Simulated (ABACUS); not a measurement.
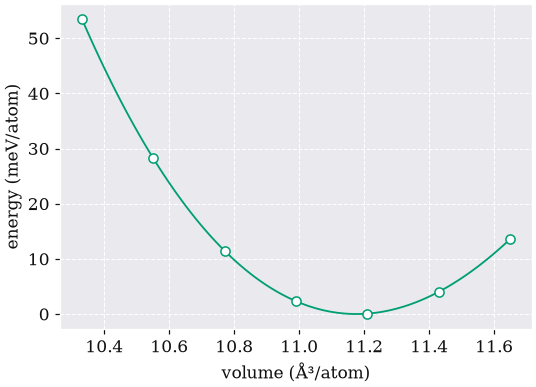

Plotted: energy against volume for ZrO₂, space group Fm-3m (No. 225).

Starting cell:
```xyz
3
Lattice="0.0000 2.5451 2.5451 2.5451 0.0000 2.5451 2.5451 2.5451 0.0000" Properties=species:S:1:pos:R:3 pbc="T T T"
Zr    0.0000    0.0000    0.0000
O     3.8176    3.8176    3.8176
O     1.2725    1.2725    1.2725
```

How it was computed, with ABACUS 3.10.1: DFT in plane waves or numerical atomic orbitals with pseudopotentials, no spin polarisation; energies at scaled volumes of the given cell, shape and fractions fixed, counted from the fit's minimum, third-order Birch-Murnaghan fit. Level: PBE.

```
         setting                                value
          k mesh                                9×9×9
     occupations                          Fermi–Dirac
  smearing width                              0.05 eV
      potentials  PseudoDojo NC SR 0.4.1 PBE standard
     wave cutoff                              1361 eV
  density cutoff                              5442 eV
program settings                            basis DZP
```

This calculation gives: equilibrium volume 11.18 Å³/atom and bulk modulus 234 GPa.

Now Zr is replaced by Pb on all its sites, which gives PbO₂ in the same structure. The second calculation uses k mesh 9×9×9. How do these quantities change?

The equilibrium volume rises from 11.18 to 13.69 Å³/atom (+22 %) and the bulk modulus falls from 234 to 122 GPa (−48 %).

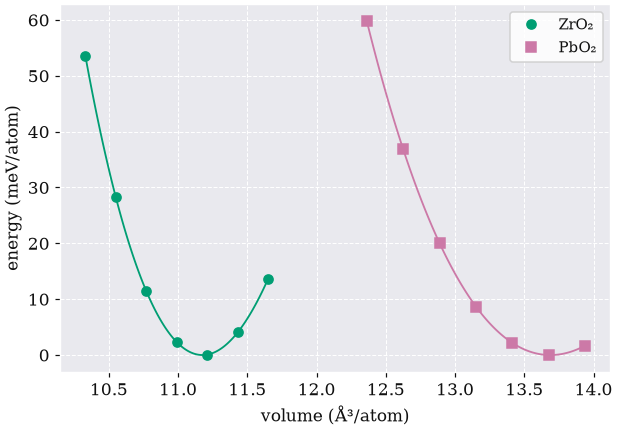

The two results together.

For ZrO₂, limits of the calculation: home made orbitals.

For PbO₂, limits of the calculation: home made orbitals; spin-orbit coupling left out, heavy elements.

V0 and the bulk modulus come from third-order Birch–Murnaghan fits.

Run times: 16 timed runs behind this (PBE equation of state; inputs of 3 atoms) took 4.7 to 54 s of wall time each (median 6.9 s), on 4 MPI ranks of AMD EPYC 7B13 (Zen 3) or AMD EPYC 9B14 (Zen 4). Launch command: `OMP_NUM_THREADS=1 mpirun -np 4 abacus > log`. The hosts were shared with other jobs, which can slow a run.
